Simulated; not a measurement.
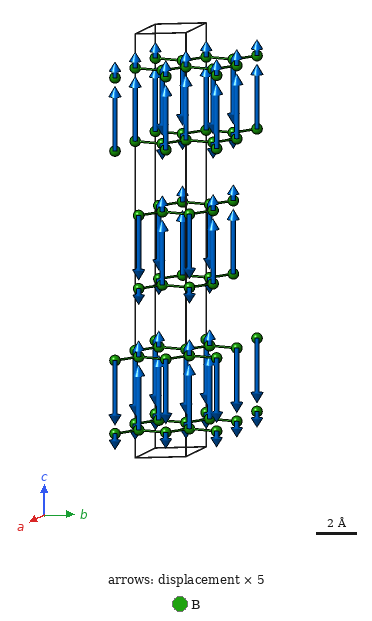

This is a relaxation of solid B (a generated structure, set up in R-3m) (coarse preliminary run). The starting structure is drawn; blue arrows show the displacements (the part carried along by the change of the cell is left out), 5 times their true length.

A ball-and-stick model of the conventional cell (3 times the calculation's cell), repeated 2 × 2 × 1 with one cell outlined, seen slightly off an axis. Lengths and directions refer to the drawn axes.

Case: C → B on all its sites, cell and atoms relaxed.

All numbers below come from DFT LDA, scalar-relativistic, plane waves, PAW.

Input
```yaml
crystal:
  lattice:
    - [1.2992681977, 0.7501328437, 7.3434739751]
    - [-1.2992681977, 0.7501328437, 7.3434739751]
    - [0.0, -1.5002656873, 7.3434739751]
  atoms:
    - { symbol: B, position: [0.9196873279, 0.9196873279, 0.9196873279] }
    - { symbol: B, position: [0.252994558, 0.252994558, 0.252994558] }
    - { symbol: B, position: [0.747005442, 0.747005442, 0.747005442] }
    - { symbol: B, position: [0.0803126721, 0.0803126721, 0.0803126721] }
basis:
  ecutwfc: 420
kpoints:
  mp_grid: { grid: [12, 12, 12] }
hamiltonian:
  xc: lda
scf:
  occupations: { method: gaussian, width: 0.1 }
output:
  forces: true
  stress: true
  eigenvalues: true
relax:
  adjacent_minimum: "off"
  f_tol: 0.05
  max_steps: 60
  cell: { stress_tol: 0.5 }
```

Launched with:
```bash
dft run input.yaml --threads 1 --pin off --max-ram 2560MiB --backend cpu --events-out ev --progress --plain --runs-dir out
```

Q: What did the optimiser do to the structure, and how much energy did it gain?

A: The largest moves relative to the cell, 0.68 Å, are those of B2 and B3. B2 goes along −c. The drawn cell changes as follows: a = b 2.599 → 2.810 Å (+8.2 %), c 22.030 → 12.365 Å (−43.9 %); the volume changes by −34.3 %. Some distances before and after: B2–B3 4.089 → 1.799 Å, B1–B3 3.804 → 1.628 Å, B1–B4 3.539 → 1.643 Å, B1–B2 1.500 → 1.832 Å. New near contacts form: B1–B3 (3.80 → 1.63 Å), B1–B4 (3.54 → 1.64 Å), B2–B3 (4.09 → 1.80 Å), B2–B4 (3.80 → 1.63 Å). Bond angles that change, for instance: B4–B3–B4 120.0° → 100.2°. The space group stays R-3m (No. 166). Over 18 accepted moves (20 points after the start) the energy falls by 1757 meV per atom. The largest force component goes from 0.033 to 0.012 eV/Å. Pressure: 48.17 GPa at the start and 0.12 GPa at the end. The line search rejected the trial step at point 17 of the run, counted from 0. At 1 point the geometry stayed and the basis and grid were re-selected for the new cell (energy shift of 1.8 meV per atom at most each time). The run took 3.7 min on 1 thread of Arm Neoverse N1, on a shared host, peak memory 0.36 GiB.
